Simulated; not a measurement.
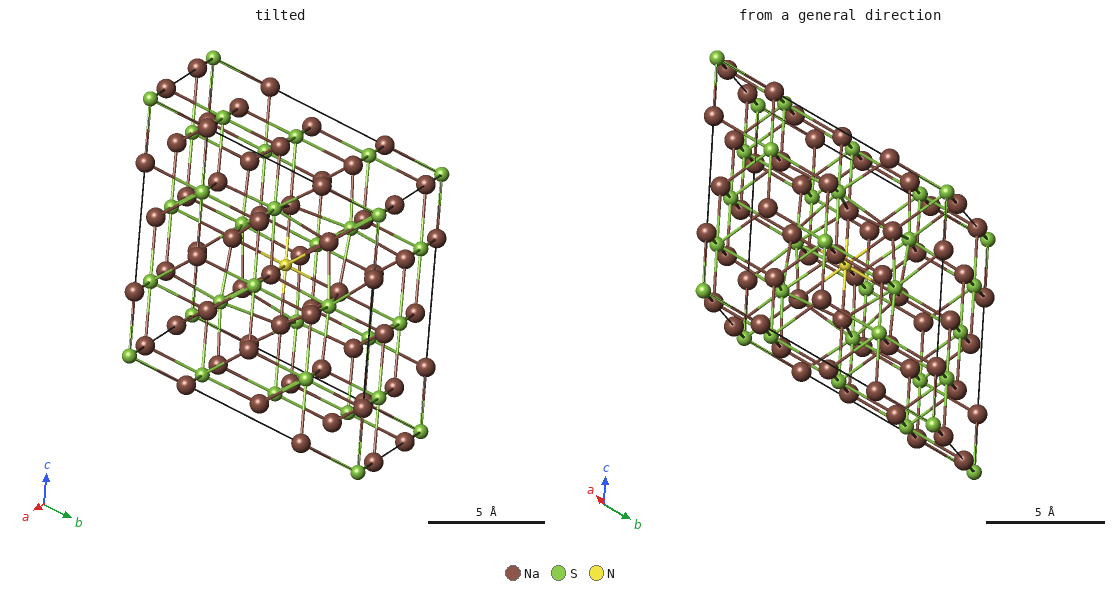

Structure drawing (ball-and-stick), viewed slightly off an axis and from a general direction. Atoms at the boundary of the supercell (the box) are drawn once for each face, edge or corner they touch. The host is Na₂S, in a cell of 48 sites, and the cell carries a charge of -1.

Q: Describe the defect.

A: An interstitial nitrogen atom. It is bonded to eight Na in a cubic arrangement at about 2.6 Å.

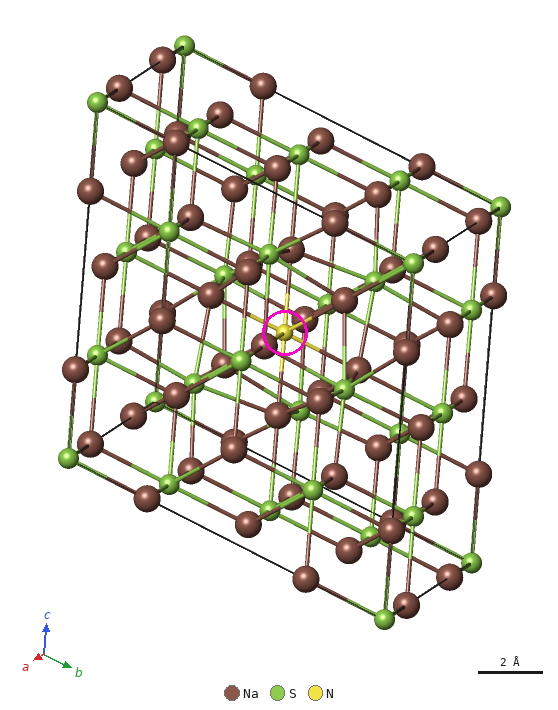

The same cell with a ring at the defect's site.

The atoms were relaxed in the host's cell with DFT PBE, scalar-relativistic, plane waves, PAW.

The PBE relaxation behind this (49 atoms in its input) took 89 s of wall time on 4 threads of Arm Neoverse V2, with a peak memory of 2.6 GiB. The machine was shared with other jobs. The program was a development build.
